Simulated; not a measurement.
Cell and atoms:

```
Sr H Ge Ga
1.0
     4.27893    0.00000    0.00000
    -2.13947    3.70566    0.00000
     0.00000    0.00000    5.03599
Sr H Ge Ga
1 1 1 1
Cartesian
  0.0000 0.0000 0.0000
  2.1395 1.2352 4.5606
  0.0000 2.4704 2.2168
  2.1395 1.2352 2.8126
```

What would you see if this were drawn?

Its composition is SrGaGeH. It belongs to space group P3m1 (No. 156) and has a primitive hexagonal lattice. Content of the cell: 1 Sr, 1 Ga, 1 Ge, 1 H (Z = 1). H is coordinated by three Sr and one Ga in a distorted tetrahedral arrangement (2.52 Å to Sr, 1.75 Å to Ga). The neighbours of Ge are six Sr and three Ga (3.32 to 3.75 Å to Sr, 2.54 Å to Ga). Ga is coordinated by three Ge and one H in a distorted tetrahedral arrangement (2.54 Å to Ge, 1.75 Å to H). With all bonds counted the structure is a three-dimensional framework. Leaving out the bonds to Sr, what remains is GaGeH layers parallel to (001).

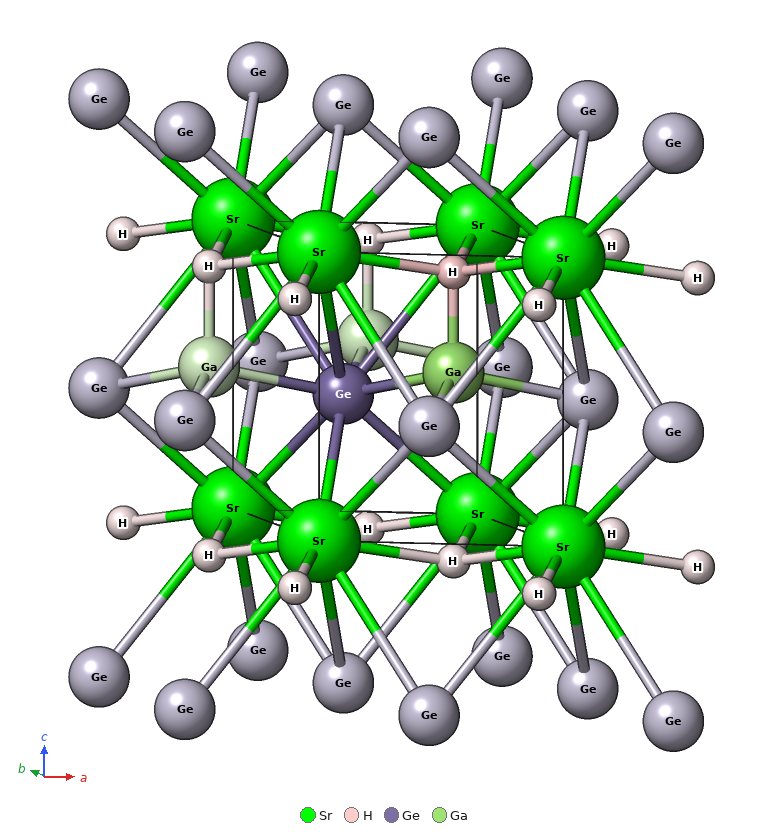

Ball-and-stick drawing of the structure, looking slightly off an axis. The wireframe shows the conventional unit cell. Bonded atoms from the next cells complete the picture, in fainter colours.

The structure is a structure as deposited in the Crystallography Open Database, scaled to 104.1 % of the listed volume; no relaxation was done. A calculation with the program used it as input.

Run time: the run behind this (4 atoms in its input) needed 76 s of wall time on one thread (processor not recorded). The program was a development build.
